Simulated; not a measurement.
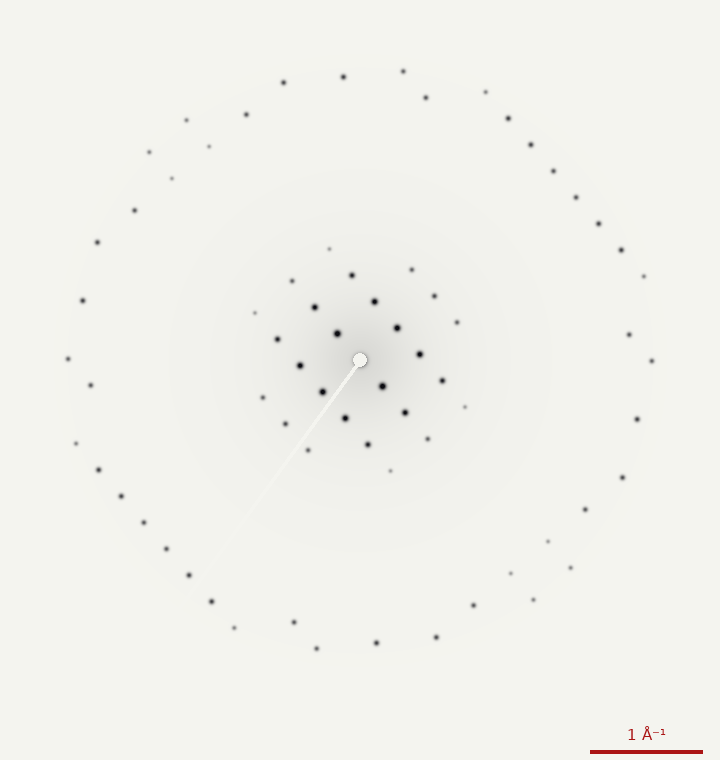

Wide-angle electron diffraction pattern, simulated kinematically at 60 kV (λ = 0.0487 Å, B = 0.2 Å², logarithmic intensity scale). The centre holds the zero-order Laue zone; the ring outside it is the first higher-order Laue zone that is excited.

> Measure the ring and find the spacing of the reciprocal-lattice layers along the beam.

The ring radius is about 2.5 Å⁻¹, so H ≈ λG²/2 is about 0.16 Å⁻¹, and 1/H, about 6.4 Å, is the shortest lattice translation along the beam.

The crystal is Eu, space group Im-3m (No. 229), a = 4.529 Å, seen along [110]. Structure: coordinates from a relaxation with DFT, RPBE, plane waves (420 eV) with PAW, scalar-relativistic.

> What symmetry do the zero layer and the whole pattern have?

Zero layer: 2mm. With the outer ring, and with Friedel's law holding in this kinematic picture: 2mm.

Run time: the RPBE relaxation behind this took 8.8 s of wall time on 4 threads (processor not recorded). The program was a development build.
